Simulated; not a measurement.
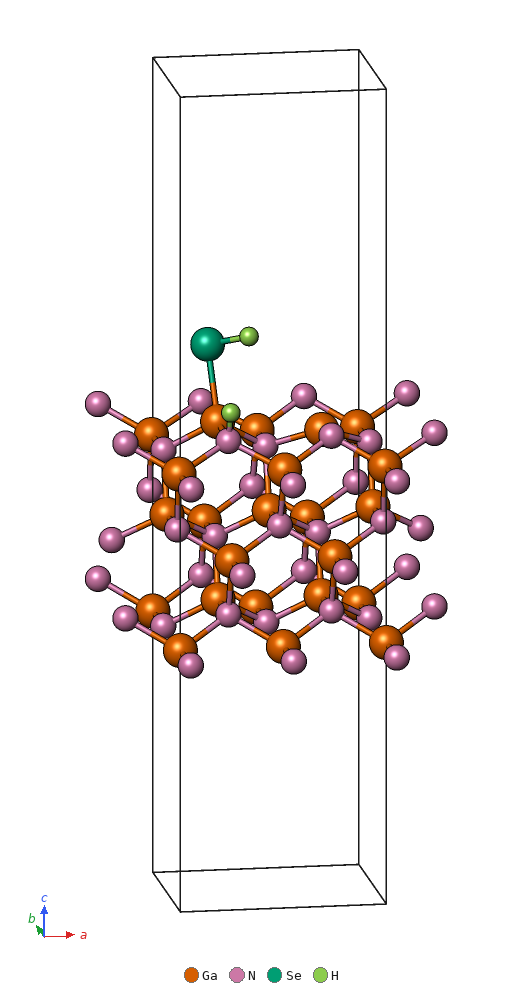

We look at a ball-and-stick model of the crystal from the side at a slight tilt. Lines trace the edges of the simulation cell. Some atoms of the next cells are drawn as well.

Ga₁₂H₂SeN₁₂, a = 6.39 Å, b = 5.21 Å, c = 25.68 Å, α = 90.00°, β = 90.00°, γ = 90.00°.

All computed values are from DFT PBE+D3(BJ), scalar-relativistic, plane waves, PAW. Settings: E_cut = 420 eV, a 3×3×1 mesh of k-points, Gaussian smearing of 0.05 eV, no spin polarisation.

How large a gap does the method give, if there is one?

Answer. A semiconductor at this level, with a gap of 0.76 eV on the k-mesh (the true edges may lie between mesh points, so the gap can be somewhat smaller).

The initial geometry was a structure based on an entry of the Crystallography Open Database, from which, or from its relaxed cell, a slab was cut and an adsorbate added. The atoms were relaxed in a fixed cell with DFT PBE+D3(BJ), scalar-relativistic, plane waves, PAW, but for twelve held in place.

Some atoms or directions were held in place while the rest relaxed, and force components of up to 2.0 eV/Å remain.

Cost: the PBE+D3(BJ) relaxation behind this (27 atoms in its input) took 17 min of wall time on 4 threads of Arm Neoverse V1, with a peak memory of 2.6 GiB. Launch command: `dft run input.yaml --threads 4 --pin off --max-ram 10240MiB --backend cpu --events-out ev --progress --plain --runs-dir out`. The host was shared with other jobs. The program was a development build.
